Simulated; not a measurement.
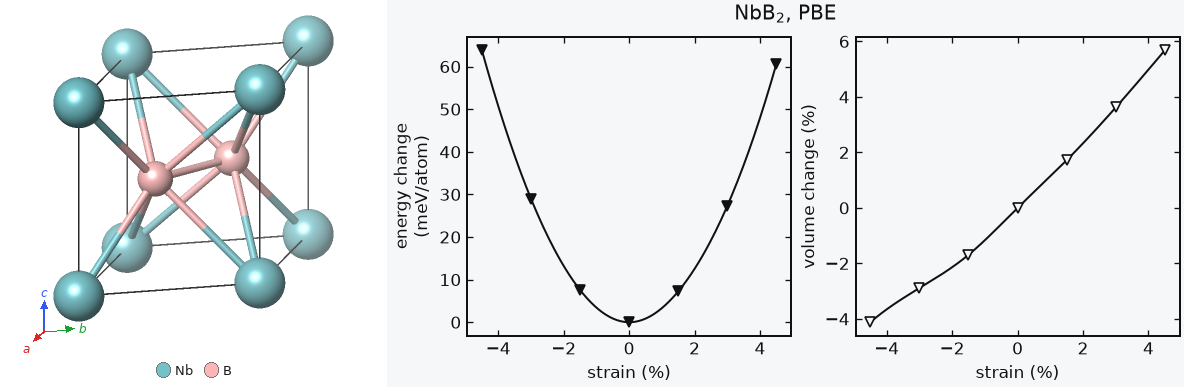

Method: energy, stress and cell of a relaxed crystal along a series of strains, atoms and what the cell freedom names relaxed within the symmetry; plane waves with PAW datasets, Γ-centred k mesh; energies extrapolated to zero smearing. Level: PBE, no spin polarisation.

wave cutoff 420 eV; k mesh 15×15×12; occupations Gaussian; smearing width 0.1 eV; strain kind biaxial in the ab plane; cell freedom length and tilt of c free.

Cell as given: a = 3.108 Å, b = 3.108 Å, c = 3.329 Å, α = 90.00°, β = 90.00°, γ = 120.00°; 3 atoms.

**Figure.** Energy change and volume change against strain for NbB₂, space group P6/mmm (No. 191). The cell is drawn beside the plot.

The energy rises on both sides of the starting structure, which is therefore the lowest of these points. The energy change is 63.82 meV/atom at strain −4.5 % and 60.62 meV/atom at 4.5 %; the lowest computed point is at strain 0.0 % (0.00 meV/atom), in a single well. The volume change rises from −4.12 % at strain −4.5 % to 5.68 % at 4.5 %. The solid is metallic at every point.

Input of one of the runs behind the figure:
```
crystal:
  lattice:
    - [3.108143599, 0.0, 0.0]
    - [-1.5540717995, 2.6917313154, 0.0]
    - [0.0, 0.0, 3.3289610537]
  atoms:
    - { symbol: Nb, position: [0.0, 0.0, 0.0] }
    - { symbol: B, position: [0.3333333333, 0.6666666667, 0.5] }
    - { symbol: B, position: [0.6666666667, 0.3333333333, 0.5] }
basis:
  ecutwfc: 420
kpoints:
  mp_grid: { grid: [15, 15, 12] }
hamiltonian:
  xc: pbe
scf:
  occupations: { method: gaussian, width: 0.1 }
output:
  forces: true
  stress: true
  eigenvalues: true
```

Command:
```bash
dft run input.yaml --threads 1 --pin off --max-ram 1331MiB --backend cpu --events-out ev --progress --plain --runs-dir out
```

Wall-clock times with 3 atoms in the input: PBE single point, 3.1 s; PBE cell relaxation (6 runs), 12 to 20 s each. They ran on one thread (processor not recorded). The times give a sense of scale, and aren't a controlled comparison. The program was a development build.
